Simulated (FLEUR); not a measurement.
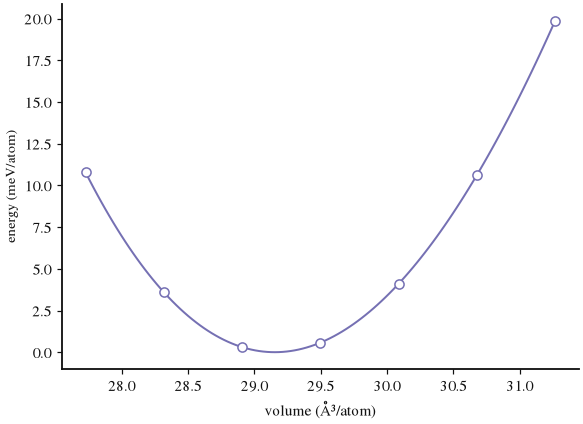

Plotted: energy against volume.

Calculation (FLEUR MaX-R8.1 (later development tree)): all-electron LAPW DFT, no spin polarisation; energies at scaled volumes of the given cell, shape and fractions fixed, counted from the fit's minimum, third-order Birch-Murnaghan fit. Level: PBE.

Question: For which of these solids was it computed?
A. Ta₃N, P-3m1 (No. 164)
B. Lu, P6_3/mmc (No. 194)
C. BaTiO₃, Pm-3m (No. 221)

Answer: B, Lu: energy from 0.30 meV/atom to 19.88 meV/atom, V0 29.15 Å³/atom, B0 46 GPa. The others give: Ta₃N, energy from 0.06 meV/atom to 42.22 meV/atom, V0 14.94 Å³/atom, B0 246 GPa; BaTiO₃, energy from 0.65 meV/atom to 36.01 meV/atom, V0 12.98 Å³/atom, B0 163 GPa.

For Lu, limits of the calculation: the atomic fractions, and in a volume scan the shape, are frozen while scaling, which makes layered, chain and framework solids too stiff.

For Ta₃N, limits of the calculation: the atomic fractions, and in a volume scan the shape, are frozen while scaling, which makes layered, chain and framework solids too stiff.
